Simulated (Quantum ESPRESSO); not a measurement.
# Pb (P6_3/mmc) in Quantum ESPRESSO: single point with PBEsol

Aim: the single point of Pb with PBEsol.

All numbers are computed with Quantum ESPRESSO 7.5; they aren't measurements. Logs are shortened: lines on timing, memory, paths and dates and some standing lists are left out, and cuts for length are marked.

**1. Starting point**

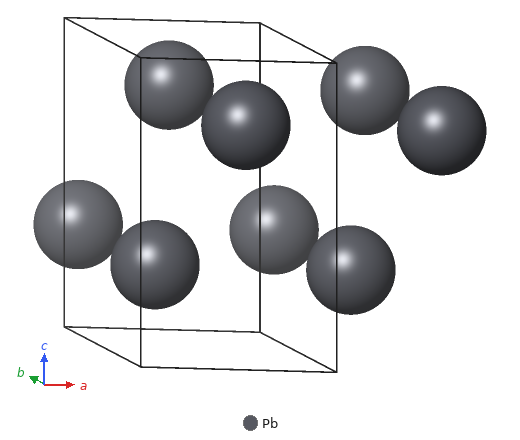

The structure, seen slightly off an axis (lead dark grey).

This isn't the form of Pb at room conditions, which is fcc.

**2. Single point, PBEsol**

run.py

```python
import numpy as np
from ase.calculators.espresso import Espresso, EspressoProfile
from ase import Atoms

atoms = Atoms(['Pb', 'Pb'],
              cell=[[3.48, 0.0, 0.0], [-1.74, 3.0137684052, 0.0], [0.0, 0.0, 5.59]],
              scaled_positions=[[0.6666666667, 0.3333333333, 0.75], [0.3333333333, 0.6666666667, 0.25]],
              pbc=True)

input_data = {
    'control': {'calculation': 'scf', 'prefix': 'pwscf', 'outdir': './tmp', 'tprnfor': True, 'tstress': True, 'disk_io': 'nowf'},
    'system': {'ecutwfc': 45.0, 'ecutrho': 360.0, 'nbnd': 21, 'occupations': 'smearing', 'smearing': 'fd', 'degauss': 0.00367493},
    'electrons': {'conv_thr': 4e-10, 'electron_maxstep': 120, 'mixing_beta': 0.5},
}
pseudopotentials = {'Pb': 'pb_pbesol_v1.uspp.F.UPF'}
profile = EspressoProfile(command='mpirun -n 2 pw.x -nk 2', pseudo_dir='pseudo')
dft = Espresso(profile=profile, input_data=input_data, pseudopotentials=pseudopotentials, kpts=(9, 9, 5), koffset=(0, 0, 0))
atoms.calc = dft

print(f'energy {atoms.get_potential_energy():.8f} eV')
print('forces (eV/A)')
print(np.round(atoms.get_forces(), 6))
print('stress (eV/A^3, Voigt)')
print(np.round(atoms.get_stress(), 8))
print(f'Fermi level {dft.get_fermi_level():.4f} eV')
```

Potentials or basis: GBRV 1.5 PBEsol.

Launch:

```bash
OMP_NUM_THREADS=1 python run.py
```

The log of the run:

```text
energy -4459.60569966 eV
forces (eV/A)
[[ 0.  0.  0.]
 [-0. -0.  0.]]
stress (eV/A^3, Voigt)
[ 0.00264429  0.00264429 -0.0208431  -0.         -0.          0.        ]
Fermi level 11.5796 eV
```

espresso.pwi:

```text
&CONTROL
   calculation      = 'scf'
   tstress          = .true.
   tprnfor          = .true.
   outdir           = './tmp'
   prefix           = 'pwscf'
   disk_io          = 'nowf'
   pseudo_dir       = 'pseudo'
/
&SYSTEM
   nbnd             = 21
   ecutwfc          = 45.0
   ecutrho          = 360.0
   occupations      = 'smearing'
   degauss          = 0.00367493
   smearing         = 'fd'
   ntyp             = 1
   nat              = 2
   ibrav            = 0
/
&ELECTRONS
   electron_maxstep = 120
   conv_thr         = 4e-10
   mixing_beta      = 0.5
/
&IONS
/
&CELL
/
&FCP
/
&RISM
/
ATOMIC_SPECIES
Pb 207.2 pb_pbesol_v1.uspp.F.UPF

K_POINTS automatic
9 9 5  0 0 0

CELL_PARAMETERS angstrom
3.48000000000000 0.00000000000000 0.00000000000000
-1.74000000000000 3.01376840520000 0.00000000000000
0.00000000000000 0.00000000000000 5.59000000000000

ATOMIC_POSITIONS angstrom
Pb 1.7400000002 1.0045894683 4.1925000000  
Pb -0.0000000002 2.0091789369 1.3975000000
```

espresso.pwo:

```text
This program is part of the open-source Quantum ESPRESSO suite
     for quantum simulation of materials; please cite
         "P. Giannozzi et al., J. Phys.:Condens. Matter 21 395502 (2009);
         "P. Giannozzi et al., J. Phys.:Condens. Matter 29 465901 (2017);
         "P. Giannozzi et al., J. Chem. Phys. 152 154105 (2020);
     in publications or presentations arising from this work. More details at

Warning: card &CELL ignored
Warning: card &FCP ignored
Warning: card &RISM ignored

     Message from routine setup:
     using ibrav=0 with symmetry is DISCOURAGED, use correct ibrav instead

     K-points division:     npool     =       2
     Subspace diagonalization in iterative solution of the eigenvalue problem:
     a serial algorithm will be used

     G-vector sticks info
     --------------------
     sticks:   dense  smooth     PW     G-vecs:    dense   smooth      PW
     Sum        1069     535    163                45627    16131    2707

     Using Slab Decomposition

     bravais-lattice index     =            0
     lattice parameter (alat)  =       6.5762  a.u.
     unit-cell volume          =     395.6376 (a.u.)^3
     number of atoms/cell      =            2
     number of atomic types    =            1
     number of electrons       =        28.00
     number of Kohn-Sham states=           21
     kinetic-energy cutoff     =      45.0000  Ry
     charge density cutoff     =     360.0000  Ry
     scf convergence threshold =      4.0E-10
     mixing beta               =       0.5000
     number of iterations used =            8  plain     mixing
     Exchange-correlation= SLA  PW   PSX  PSC
                           (   1   4  10   8   0   0   0)

     celldm(1)=   6.576247  celldm(2)=   0.000000  celldm(3)=   0.000000
     celldm(4)=   0.000000  celldm(5)=   0.000000  celldm(6)=   0.000000

     crystal axes: (cart. coord. in units of alat)
               a(1) = (   1.000000   0.000000   0.000000 )
               a(2) = (  -0.500000   0.866025   0.000000 )
               a(3) = (   0.000000   0.000000   1.606322 )

     reciprocal axes: (cart. coord. in units 2 pi/alat)
               b(1) = (  1.000000  0.577350 -0.000000 )
               b(2) = (  0.000000  1.154701  0.000000 )
               b(3) = (  0.000000 -0.000000  0.622540 )

     PseudoPot. # 1 for Pb read from file:
     pb_pbesol_v1.uspp.F.UPF
     Pseudo is Ultrasoft + core correction, Zval = 14.0
     Generated by new atomic code, or converted to UPF format
     Using radial grid of  899 points,  6 beta functions with:
                l(1) =   0
                l(2) =   0
                l(3) =   1
                l(4) =   1
                l(5) =   2
                l(6) =   2
     Q(r) pseudized with  6 coefficients,  rinner =    1.000   1.000   1.000
                                                       1.000   1.000

     atomic species   valence    mass     pseudopotential
     Pb               14.00   207.20000     Pb( 1.00)

     24 Sym. Ops., with inversion, found (12 have fractional translation)

   Cartesian axes

     site n.     atom                  positions (alat units)
         1        Pb     tau(   1) = (   0.5000000   0.2886751   1.2047414  )
         2        Pb     tau(   2) = (  -0.0000000   0.5773503   0.4015805  )

     number of k points=    36  Fermi-Dirac smearing, width (Ry)=  0.0037
                       cart. coord. in units 2pi/alat
        k(    1) = (   0.0000000   0.0000000   0.0000000), wk =   0.0049383
        k(    2) = (   0.0000000   0.0000000   0.1245081), wk =   0.0098765
        k(    3) = (   0.0000000   0.0000000   0.2490161), wk =   0.0098765
        k(    4) = (   0.0000000   0.1283001   0.0000000), wk =   0.0296296
        k(    5) = (   0.0000000   0.1283001   0.1245081), wk =   0.0592593
        k(    6) = (   0.0000000   0.1283001   0.2490161), wk =   0.0592593
[... 28 lines left out ...]
        k(   35) = (   0.3333333   0.5773503   0.1245081), wk =   0.0197531
        k(   36) = (   0.3333333   0.5773503   0.2490161), wk =   0.0197531

     Dense  grid:    45627 G-vectors     FFT dimensions: (  40,  40,  64)

     Smooth grid:    16131 G-vectors     FFT dimensions: (  30,  30,  48)

     Check: negative core charge=   -0.000002

     Initial potential from superposition of free atoms

     starting charge      27.9958, renormalised to      28.0000

     negative rho (up, down):  3.174E-02 0.000E+00
     Starting wfcs are   18 randomized atomic wfcs +    3 random wfcs

     Self-consistent Calculation

     iteration #  1     ecut=    45.00 Ry     beta= 0.50
     Davidson diagonalization with overlap
     ethr =  1.00E-02,  avg # of iterations =  4.2

     Threshold (ethr) on eigenvalues was too large:
     Diagonalizing with lowered threshold

     Davidson diagonalization with overlap
     c_bands:  2 eigenvalues not converged
     c_bands:  1 eigenvalues not converged
     ethr =  2.07E-05,  avg # of iterations =  8.4

     negative rho (up, down):  3.186E-02 0.000E+00

     total energy              =    -327.77418465 Ry
     estimated scf accuracy    <       0.00593980 Ry

     iteration #  2     ecut=    45.00 Ry     beta= 0.50
     Davidson diagonalization with overlap
     ethr =  2.12E-05,  avg # of iterations =  2.3

     negative rho (up, down):  3.215E-02 0.000E+00

     total energy              =    -327.77493327 Ry
     estimated scf accuracy    <       0.00036424 Ry

     iteration #  3     ecut=    45.00 Ry     beta= 0.50
     Davidson diagonalization with overlap
     c_bands:  2 eigenvalues not converged
     c_bands:  2 eigenvalues not converged
     ethr =  1.30E-06,  avg # of iterations = 11.6

     negative rho (up, down):  3.247E-02 0.000E+00

     total energy              =    -327.77499084 Ry
     estimated scf accuracy    <       0.00004277 Ry
[... 17 lines left out ...]
     total energy              =    -327.77500192 Ry
     estimated scf accuracy    <       0.00000004 Ry

     iteration #  6     ecut=    45.00 Ry     beta= 0.50
     Davidson diagonalization with overlap
     c_bands:  3 eigenvalues not converged
     c_bands:  1 eigenvalues not converged
     ethr =  1.60E-10,  avg # of iterations =  3.9

     negative rho (up, down):  3.257E-02 0.000E+00

     total energy              =    -327.77500193 Ry
     estimated scf accuracy    <          6.3E-09 Ry

     iteration #  7     ecut=    45.00 Ry     beta= 0.50
     Davidson diagonalization with overlap
     ethr =  2.25E-11,  avg # of iterations =  3.1

     negative rho (up, down):  3.257E-02 0.000E+00

     End of self-consistent calculation

          k = 0.0000 0.0000 0.0000 (  1985 PWs)   bands (ev):

    -5.4440  -5.3939  -5.3939  -5.3930  -5.3687  -5.3687  -5.3153  -5.3153
    -5.1174  -5.1174  -0.3792   3.5995   7.2888  17.1782  17.1782  19.0777
    19.0777  19.3922  19.3972  19.7567  20.4075

          k = 0.0000 0.0000 0.1245 (  1991 PWs)   bands (ev):

    -5.4363  -5.4089  -5.4089  -5.3945  -5.3794  -5.3794  -5.2791  -5.2791
    -5.1281  -5.1281  -0.1742   2.7492   8.5666  17.3418  17.3418  17.5211
    18.8914  18.8914  19.3950  19.4084  20.4889

          k = 0.0000 0.0000 0.2490 (  1990 PWs)   bands (ev):

    -5.4187  -5.4157  -5.4157  -5.4024  -5.4015  -5.4015  -5.2164  -5.2164
    -5.1617  -5.1617   0.4428   1.4569  11.1299  14.2117  17.7923  17.7923
    18.3907  18.3907  19.4011  19.4062  20.7196

          k = 0.0000 0.1283 0.0000 (  2010 PWs)   bands (ev):

    -5.4460  -5.4094  -5.3669  -5.3636  -5.3489  -5.3395  -5.3301  -5.3275
    -5.1392  -5.1128  -0.1629   3.7572   7.5453  15.0647  16.3609  17.5959
    19.3027  19.4068  19.4162  19.4350  20.4708

          k = 0.0000 0.1283 0.1245 (  1999 PWs)   bands (ev):

    -5.4433  -5.4074  -5.3883  -5.3844  -5.3678  -5.3502  -5.2841  -5.2806
    -5.1478  -5.1250   0.0423   2.9359   8.7794  15.2613  16.5602  16.8995
    17.9886  18.8735  19.4102  19.4150  20.0654
[... 165 lines left out ...]
    -5.4590  -5.4482  -5.3728  -5.3604  -5.3345  -5.2426  -5.2155  -5.1999
    -5.1161  -5.0910   3.9476   4.4542   8.5157   9.0371  10.9086  11.7978
    15.4310  16.7181  19.4042  19.4129  19.9926

          k = 0.3333 0.5774 0.0000 (  2025 PWs)   bands (ev):

    -5.5121  -5.3577  -5.3577  -5.3242  -5.3242  -5.3003  -5.2313  -5.1464
    -5.1464  -5.1142   4.2767   4.2767   8.6750  11.1431  11.1431  12.4175
    12.7110  12.7110  16.5422  19.4159  19.4159

          k = 0.3333 0.5774 0.1245 (  2025 PWs)   bands (ev):

    -5.4765  -5.4026  -5.4026  -5.2941  -5.2923  -5.2923  -5.2377  -5.1541
    -5.1327  -5.1327   4.3689   4.3689   8.9057  10.0498  10.0498  11.7485
    14.2527  14.2527  17.5110  19.4153  19.4153

          k = 0.3333 0.5774 0.2490 (  2013 PWs)   bands (ev):

    -5.4417  -5.4417  -5.3814  -5.2823  -5.2740  -5.2740  -5.2541  -5.2518
    -5.1110  -5.1110   4.5376   4.5376   9.1008   9.1008   9.5699  10.5826
    16.3663  16.3663  19.4108  19.4108  19.5871

     the Fermi energy is    11.5796 ev

!    total energy              =    -327.77500194 Ry
     estimated scf accuracy    <          1.3E-10 Ry
     smearing contrib. (-TS)   =      -0.00078113 Ry
     internal energy E=F+TS    =    -327.77422081 Ry

     The total energy is F=E-TS. E is the sum of the following terms:
     one-electron contribution =     -58.54339494 Ry
     hartree contribution      =      51.21123721 Ry
     xc contribution           =    -126.14488038 Ry
     ewald contribution        =    -194.29718270 Ry

     convergence has been achieved in   7 iterations

     negative rho (up, down):  3.257E-02 0.000E+00

     Forces acting on atoms (cartesian axes, Ry/au):

     atom    1 type  1   force =     0.00000000    0.00000000    0.00000000
     atom    2 type  1   force =    -0.00000000   -0.00000000    0.00000000

     Total force =     0.000000     Total SCF correction =     0.000000

     Computing stress (Cartesian axis) and pressure

     negative rho (up, down):  3.257E-02 0.000E+00
          total   stress  (Ry/bohr**3)                   (kbar)     P=        8.31
  -0.00002880  -0.00000000   0.00000000           -4.24       -0.00        0.00
  -0.00000000  -0.00002880   0.00000000           -0.00       -4.24        0.00
   0.00000000   0.00000000   0.00022701            0.00        0.00       33.40

=------------------------------------------------------------------------------=
   JOB DONE.
=------------------------------------------------------------------------------=
```

It took 13 s on 2 MPI ranks of Arm Neoverse V2, shared host; peak memory 0.28 GiB.

What came out:

```yaml
Free_energy: -4459.6061 eV
Pressure: 0.8 GPa
Band_gap_on_the_k_mesh: none (metal or under the smearing width)
```

Levels at points of the mesh, in eV from the Fermi level:
| k point | band 11 | band 12 | band 13 | band 14 | band 15 | band 16 | band 17 | band 18 |
| --- | --- | --- | --- | --- | --- | --- | --- | --- |
| (0.00, 0.00, 0.00) | -11.96 | -7.98 | -4.29 | 5.60 | 5.60 | 7.50 | 7.50 | 7.81 |
